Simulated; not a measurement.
**AlNi3: one change and its effect**

System: AlNi3 (4 atoms in the cell).
Method of the first run: DFT PBE, scalar-relativistic, plane waves, PAW, no spin polarisation.

The structure derives from a Materials Project entry. Text and figures count atoms from 1; the logs count them from 0 in places.

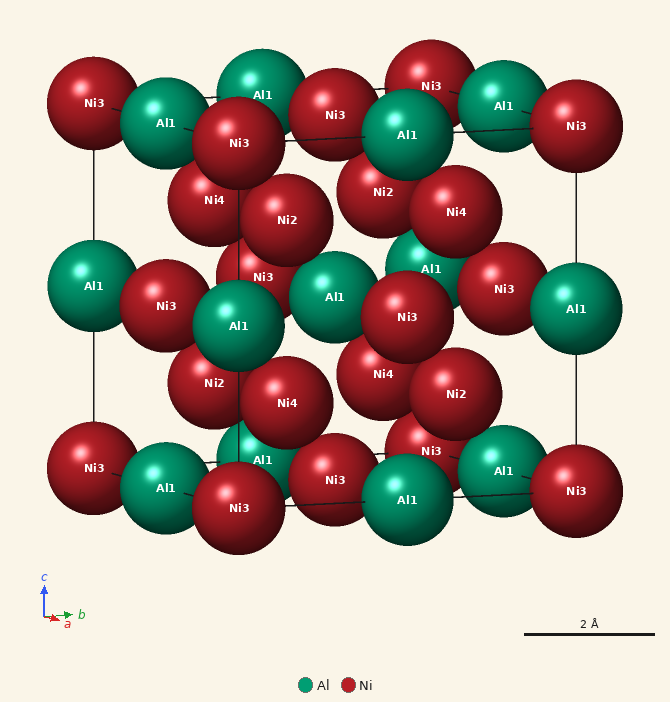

**Figure 1.** The structure as given in the input (spheres-only view of the cell 4 times as large as that of the calculation, set on its symmetry axes, seen slightly off an axis; atoms are numbered from 1 in the order of the input).

The input, the first run:
```yaml
crystal:
  lattice:
    - [0.0, 2.8361718561, 2.8361718561]
    - [2.8361718561, 0.0, 2.8361718561]
    - [2.8361718561, 2.8361718561, 0.0]
  atoms:
    - { symbol: Al, position: [0.5, 0.5, 0.5] }
    - { symbol: Ni, position: [0.25, 0.25, 0.25] }
    - { symbol: Ni, position: [0.0, 0.0, 0.0] }
    - { symbol: Ni, position: [0.75, 0.75, 0.75] }
basis:
  ecutwfc: 420
kpoints:
  mp_grid: { grid: [14, 14, 14] }
  band_path:
    path:
      - [[0.0, 0.0, 0.0], [0.5, 0.0, 0.5], [0.625, 0.25, 0.625]]
      - [[0.375, 0.375, 0.75], [0.0, 0.0, 0.0], [0.5, 0.5, 0.5], [0.5, 0.25, 0.75], [0.5, 0.0, 0.5]]
    npoints: 14
hamiltonian:
  xc: pbe
scf:
  occupations: { method: gaussian, width: 0.1 }
output:
  forces: true
  stress: true
  eigenvalues: true
  populations: true
  dos: { projected: true, de: 0.02, nscf_kmesh: { grid: [21, 21, 21] } }
  bader: true
```

Hardware: 1 thread of an x86-64 CPU, shared host.

Output, shortened to warnings, some set-up lines, iterations and results (the first run):
```
Basis set: ecut = 420 eV, 893 PW (Γ), exchange–correlation on 54×54×54 points (8 copies of the dense FFT grid, shifted against one another)
Symmetry: 48 space group operations
k-points: 104 of 2744
Initial density: superposition of atomic densities (neutral atoms: chi_scale 0, normalization atom), corrected by the library's trained network
[...]
SCF iter   1: F=—  HF=-18058.171718 eV  |F-HF|=—  |Δ(HF+E_count)|=         —  Δρ=1.71e-2  dr2=1.13e-1  ethr=1.77e-3  ⟨swp⟩=5.4  Hψ=12235  notcnv=0
SCF iter   2: F=—  HF=-18058.167135 eV  |F-HF|=—  |Δ(HF+E_count)|=   4.58e-3  Δρ=6.31e-3  dr2=1.83e-2  ethr=1.98e-4  ⟨swp⟩=1.1  Hψ=4483  notcnv=0
SCF iter   3: F=—  HF=-18058.166100 eV  |F-HF|=—  |Δ(HF+E_count)|=   1.03e-3  Δρ=9.68e-4  dr2=5.70e-4  ethr=3.22e-5  ⟨swp⟩=1.1  Hψ=3521  notcnv=0
SCF iter   4: F=—  HF=-18058.166063 eV  |F-HF|=—  |Δ(HF+E_count)|=   3.64e-5  Δρ=3.34e-4  dr2=2.26e-5  ethr=1.00e-6  ⟨swp⟩=2.7  Hψ=5710  notcnv=0
SCF iter   5: F=—  HF=-18058.166050 eV  |F-HF|=—  |Δ(HF+E_count)|=   1.34e-5  Δρ=9.06e-5  dr2=4.27e-6  ethr=3.96e-8  ⟨swp⟩=1.2  Hψ=3569  notcnv=0
SCF iter   6: F=—  HF=-18058.166050 eV  |F-HF|=—  |Δ(HF+E_count)|=   3.85e-7  Δρ=4.49e-5  dr2=7.79e-7  ethr=7.49e-9  ⟨swp⟩=2.3  Hψ=6027  notcnv=0
SCF iter   7: F=-18058.166050 eV  HF=-18058.166050 eV  |F-HF|=6.58e-10  |Δ(HF+E_count)|=   1.20e-7  Δρ=3.67e-6  dr2=4.12e-9  ethr=1.75e-10  ⟨swp⟩=6.1  Hψ=15961  notcnv=0
SCF 1 converged in 7 iterations: F = -18058.166050 eV  dr2 = 4.12e-9
NSCF: frozen V_eff on 86 k-points
NSCF: frozen V_eff on 286 k-points
SCF converged after 7 iterations
Free energy (F): -18058.166050 eV
Harris-Foulkes:  -18058.166050 eV  (|F-HF|=6.58e-10)
Internal energy: -18058.151837 eV  (E = F + TS)
E sigma→0 (E₀):  -18058.158943 eV
Entropy (-TS):   -0.014213 eV (-3.553 meV/atom)
Fermi energy:    15.725454 eV
--- Per-component energies (eV) ---
  E_band       = -937.660541
  E_kinetic    = 877.444786
  E_local      = -12025.372892  (includes V_loc(G=0)·N_el)
  E_nonlocal   = 1923.550840
  E_hartree    = 5119.560214
  E_xc         = -295.630027
  E_vxc        = -358.976305  (∫ρ·V_xc dr)
  E_paw        = -5364.050213  (= ΣΔE_a)
  E_vpaw       = -1593.432232  (= ΣTr[D̂ρ^β])
  E_aug_tail   = 0.001786  (compensation charges beyond the density's cutoff)
  E_ewald      = -8293.656331
  E_smearing   = -0.014213  (= −TS)
  E_closure    = -0.000000  (closes the sum)
  Σ components = -18058.166050   (vs F -18058.166050, Δ=0.00e0)
--- Forces (eV/Å), atoms counted from 1 ---
  atom   1  Al    -0.00000000     0.00000000    -0.00000000
  atom   2  Ni     0.00000000     0.00000000    -0.00000000
  atom   3  Ni     0.00000000    -0.00000000     0.00000000
  atom   4  Ni    -0.00000000     0.00000000     0.00000000
  max |Σ_I F_I| component: 5.55e-17 eV/Å
--- Stress (GPa, compression-positive) ---
       -0.004066      -0.000000       0.000000
        0.000000      -0.004066      -0.000000
       -0.000000      -0.000000      -0.004066
  P = ⅓ Tr σ = -0.0041 GPa (-0.041 kbar)
--- Löwdin populations: 4 sites ---
  site symbol       q [e]
     0     Al      3.6950
     1     Ni     17.5822
     2     Ni     17.6074
     3     Ni     17.5822
  spilling = 0.009354 (of n_electrons = 57.000000)
--- Bader charges: 4 sites ---
  site symbol  charge [e]  shift [e]
     0     Al      1.7649     0.0010
     1     Ni     -0.7844     0.0001
     2     Ni     -0.1961     0.0008
     3     Ni     -0.7844     0.0001
  estimated error of the sums over rays = 8.1e-4 e
```

The second run used a changed input.

The two runs side by side:

```csv
quantity,the first run,the second run
outcome,converged,converged
free energy per atom (eV),−4514.5415,−4458.6277
"energy per atom, smearing taken to zero (eV)",−4514.5397,−4458.6260
gap on the mesh (eV),0.00,0.00
pressure (GPa),0.00,−13.53
largest force (eV/Å),0.000,0.000
SCF iterations,7,8
irreducible k-points,104,104
plane waves at Γ,893,893
wall time (shared host),32 s,32 s
```

Which change of the input explains these differences?

The change (lines with − go, lines with + come):
```diff
-  xc: pbe
+  xc: lda
```

The total energies belong to different methods, so their difference says nothing on which is more stable or more accurate. The pressure goes from 0.00 to −13.53 GPa. The functional changes from PBE to LDA. Along LDA, PBEsol, PBE and RPBE the binding weakens and the preferred volume grows, so the same cell is under more pressure with the later ones. The SCF takes 8 iterations against 7.

Output, shortened to warnings, some set-up lines, iterations and results (the second run):
```
Basis set: ecut = 420 eV, 893 PW (Γ)
Symmetry: 48 space group operations
k-points: 104 of 2744
Initial density: superposition of atomic densities (neutral atoms: chi_scale 0, normalization atom), corrected by the library's trained network
[...]
SCF iter   1: F=—  HF=-17834.533435 eV  |F-HF|=—  |Δ(HF+E_count)|=         —  Δρ=2.65e-2  dr2=1.96e-1  ethr=1.77e-3  ⟨swp⟩=5.3  Hψ=12231  notcnv=0
SCF iter   2: F=—  HF=-17834.512746 eV  |F-HF|=—  |Δ(HF+E_count)|=   2.07e-2  Δρ=7.65e-3  dr2=2.20e-2  ethr=3.44e-4  ⟨swp⟩=2.0  Hψ=4973  notcnv=0  defer=135
SCF iter   3: F=—  HF=-17834.511099 eV  |F-HF|=—  |Δ(HF+E_count)|=   1.65e-3  Δρ=2.22e-3  dr2=2.39e-3  ethr=3.86e-5  ⟨swp⟩=1.0  Hψ=3510  notcnv=0  defer=135
SCF iter   4: F=—  HF=-17834.510818 eV  |F-HF|=—  |Δ(HF+E_count)|=   2.81e-4  Δρ=4.36e-4  dr2=9.06e-5  ethr=4.19e-6  ⟨swp⟩=1.6  Hψ=3626  notcnv=0  defer=135
SCF iter   5: F=—  HF=-17834.510808 eV  |F-HF|=—  |Δ(HF+E_count)|=   9.03e-6  Δρ=2.17e-4  dr2=1.47e-5  ethr=1.59e-7  ⟨swp⟩=2.5  Hψ=5677  notcnv=0  defer=135
SCF iter   6: F=—  HF=-17834.510807 eV  |F-HF|=—  |Δ(HF+E_count)|=   1.51e-6  Δρ=7.51e-5  dr2=2.37e-6  ethr=2.59e-8  ⟨swp⟩=2.6  Hψ=6019  notcnv=0  defer=135
SCF iter   7: F=—  HF=-17834.510807 eV  |F-HF|=—  |Δ(HF+E_count)|=   1.40e-7  Δρ=1.49e-5  dr2=1.45e-7  ethr=4.16e-9  ⟨swp⟩=1.0  Hψ=3500  notcnv=0  defer=135
SCF iter   8: F=-17834.510807 eV  HF=-17834.510807 eV  |F-HF|=5.79e-9  |Δ(HF+E_count)|=   2.04e-8  Δρ=2.91e-6  dr2=6.39e-9  ethr=1.75e-10  ⟨swp⟩=6.8  Hψ=13040  notcnv=0
SCF 1 converged in 8 iterations: F = -17834.510807 eV  dr2 = 6.39e-9
NSCF: frozen V_eff on 86 k-points
NSCF: frozen V_eff on 286 k-points
SCF converged after 8 iterations
Free energy (F): -17834.510807 eV
Harris-Foulkes:  -17834.510807 eV  (|F-HF|=5.79e-9)
Internal energy: -17834.496904 eV  (E = F + TS)
E sigma→0 (E₀):  -17834.503856 eV
Entropy (-TS):   -0.013902 eV (-3.476 meV/atom)
Fermi energy:    15.328426 eV
--- Per-component energies (eV) ---
  E_band       = -947.966579
  E_kinetic    = 879.757723
  E_local      = -12034.310119  (includes V_loc(G=0)·N_el)
  E_nonlocal   = 1932.933901
  E_hartree    = 5113.545984
  E_xc         = -294.437416
  E_vxc        = -359.532604  (∫ρ·V_xc dr)
  E_paw        = -5139.690241  (= ΣΔE_a)
  E_vpaw       = -1593.903910  (= ΣTr[D̂ρ^β])
  E_aug_tail   = 0.001516  (compensation charges beyond the density's cutoff)
  E_ewald      = -8293.656331
  E_core_change = 1.358078  (= ΣΔE_core)
  E_smearing   = -0.013902  (= −TS)
  E_closure    = 0.000000  (closes the sum)
  Σ components = -17834.510807   (vs F -17834.510807, Δ=0.00e0)
--- Forces (eV/Å), atoms counted from 1 ---
  atom   1  Al    -0.00000000     0.00000000     0.00000000
  atom   2  Ni     0.00000000     0.00000000     0.00000000
  atom   3  Ni     0.00000000    -0.00000000     0.00000000
  atom   4  Ni     0.00000000    -0.00000000     0.00000000
  max |Σ_I F_I| component: 9.25e-17 eV/Å
--- Stress (GPa, compression-positive) ---
      -13.530773       0.000000      -0.000000
       -0.000000     -13.530773      -0.000000
        0.000000      -0.000000     -13.530773
  P = ⅓ Tr σ = -13.5308 GPa (-135.308 kbar)
--- Löwdin populations: 4 sites ---
  site symbol       q [e]
     0     Al      3.6655
     1     Ni     17.5937
     2     Ni     17.6185
     3     Ni     17.5937
  spilling = 0.009274 (of n_electrons = 57.000000)
--- Bader charges: 4 sites ---
  site symbol  charge [e]  shift [e]
     0     Al      1.6825     0.0006
     1     Ni     -0.7360     0.0001
     2     Ni     -0.2105     0.0008
     3     Ni     -0.7360     0.0001
  estimated error of the sums over rays = 7.4e-4 e
```

For both runs: The run has no spin polarisation, so a magnetic state may lie lower. For the second run: The cell is under a tension of 13.5 GPa at this level, so it is not at its volume of zero pressure.
